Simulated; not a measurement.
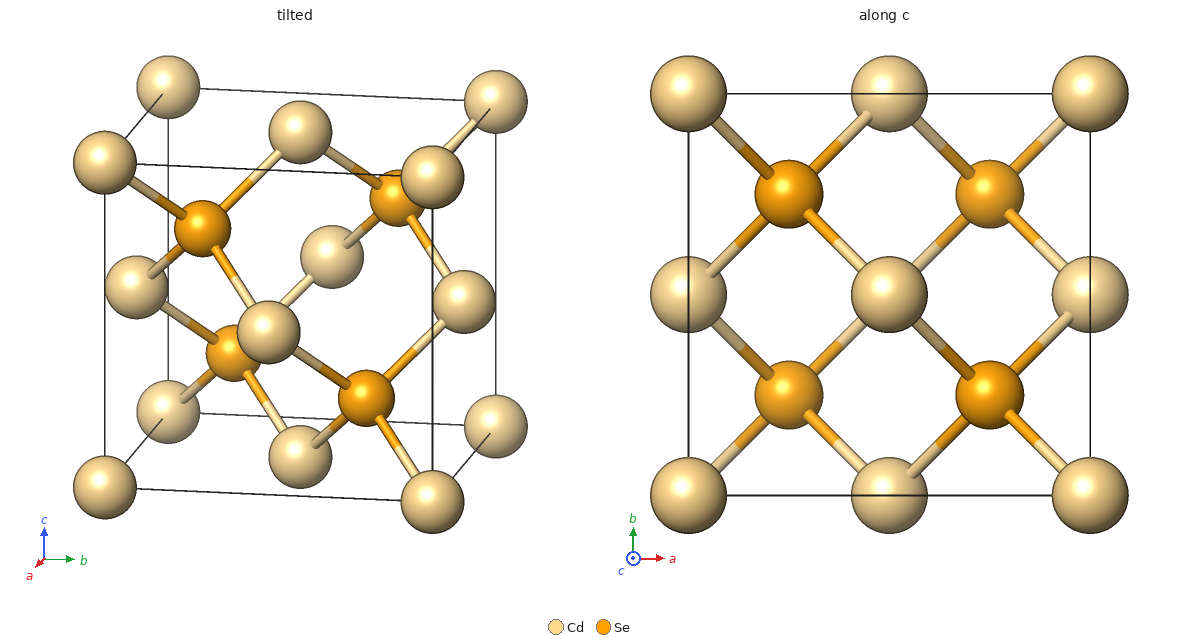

We look at a ball-and-stick model of the crystal slightly off an axis and along the c axis. Lines trace the edges of the conventional unit cell. Cell: a = 6.20 Å, b = 6.20 Å, c = 6.20 Å, α = 90.00°, β = 90.00°, γ = 90.00°.

The cell started as a structure listed in the Materials Project. Earlier steps of the study may have refined or changed the cell and positions. An electronic-structure calculation with the program was run on it.

> Summary of the structure:

The solid is CdSe. It belongs to space group F-43m (No. 216) and has a face-centred cubic lattice. Among the common structure types it is zinc blende (sphalerite type). Cell content 4 Cd, 4 Se; Z = 4. Around each Cd lie four Se in a tetrahedral arrangement at about 2.7 Å. Each Se has four Cd in a tetrahedral arrangement at about 2.7 Å. The bonds build a three-dimensional framework.

All computed values are from the program, DFT PBE, scalar-relativistic, plane waves, PAW. Settings: wavefunction cutoff 420 eV, k-points about 0.18 Å⁻¹ apart, Gaussian smearing of 0.02 eV, no spin polarisation.

> Does it come out as a metal, or with a gap?

A semiconductor at this level, with a gap of 0.49 eV, direct.

> How are the electrons shared out in a Bader analysis?

Cd +0.72 e; Se -0.72 e.

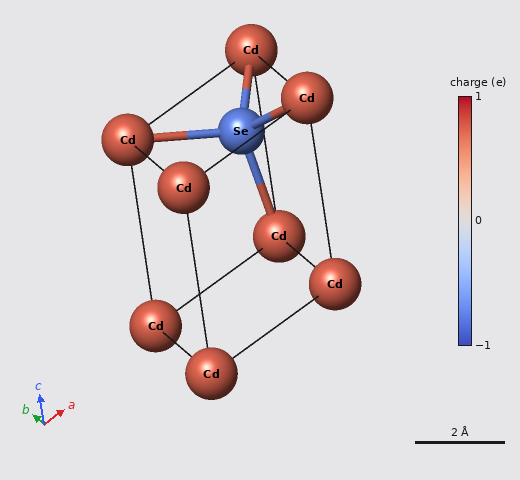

The atoms coloured by those charges. The run's cell of 2 atoms is drawn, so axes and origin can differ from the first picture.

> Do the forces and the stress vanish for this geometry?

Yes. All forces vanish to within 0.01 eV/Å. The pressure is 0.0 GPa, close to zero.

A run of the PBE single point behind this (2 atoms in its input) took 32 s (wall time) on one thread of Arm Neoverse V2, with a peak memory of 0.37 GiB. Launch command: `dft run input.yaml --threads 1 --pin off --max-ram 2560MiB --backend cpu --events-out ev --progress --plain --runs-dir out`. The host was shared with other jobs. The program was a development build.
